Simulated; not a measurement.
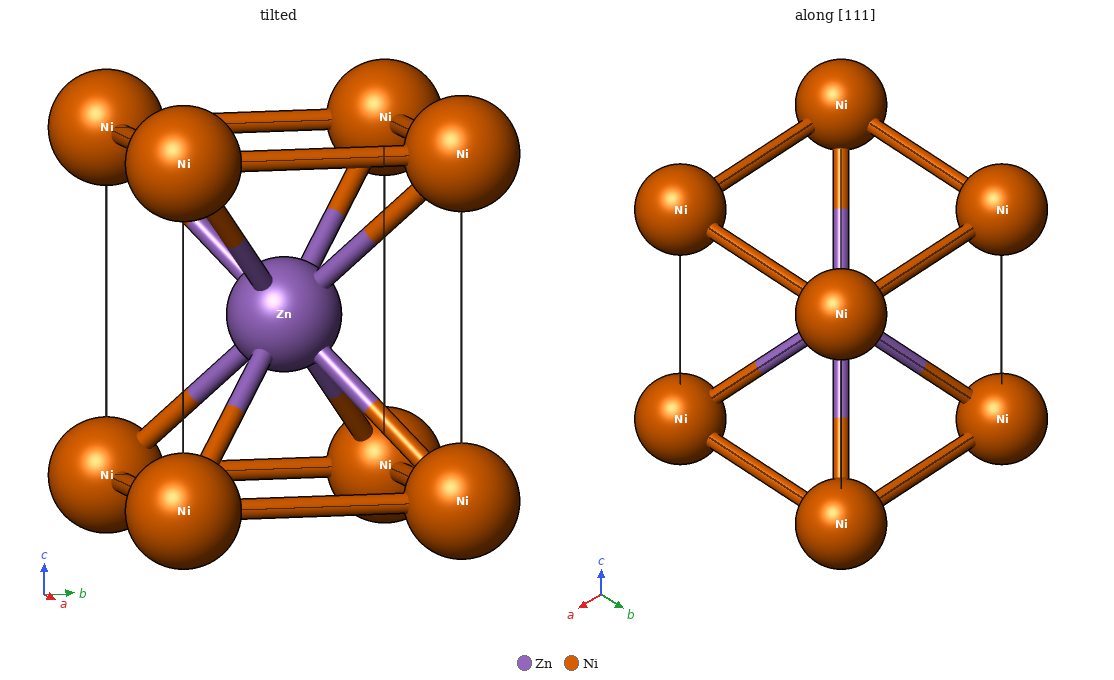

Ball-and-stick model, viewed slightly off an axis and along [111]. The edges of the conventional unit cell are marked. Cell: a = 2.664 Å, b = 2.664 Å, c = 3.236 Å, α = 90.00°, β = 90.00°, γ = 90.00°.

Description:

- The material is ZnNi.
- The symmetry is that of P4/mmm (No. 123), on a primitive tetragonal lattice.
- It belongs to the family called CuAu (L1₀) type.
- Cell content 1 Zn, 1 Ni; Z = 1.
- Zn is linked to eight Ni and four Zn in a distorted cuboctahedral arrangement (about 2.5 Å to Ni, 2.7 Å to Zn). The neighbours of Ni are eight Zn and four Ni in a distorted cuboctahedral arrangement (about 2.5 Å to Zn, 2.7 Å to Ni).
- The bonds build a three-dimensional framework.

The initial geometry was a structure as deposited in the Crystallography Open Database. Earlier steps of the study, as a rule a relaxation of our own, may have changed the cell and positions, so they can lie some per cent off the listed ones. It went into a calculation with the program.

Timing: a run of the PBEsol phonon calculation behind this needed 2.2 min of wall time on one thread of Arm Neoverse V2, with a peak memory of 1.2 GiB. The host was shared, and the program was a development build.
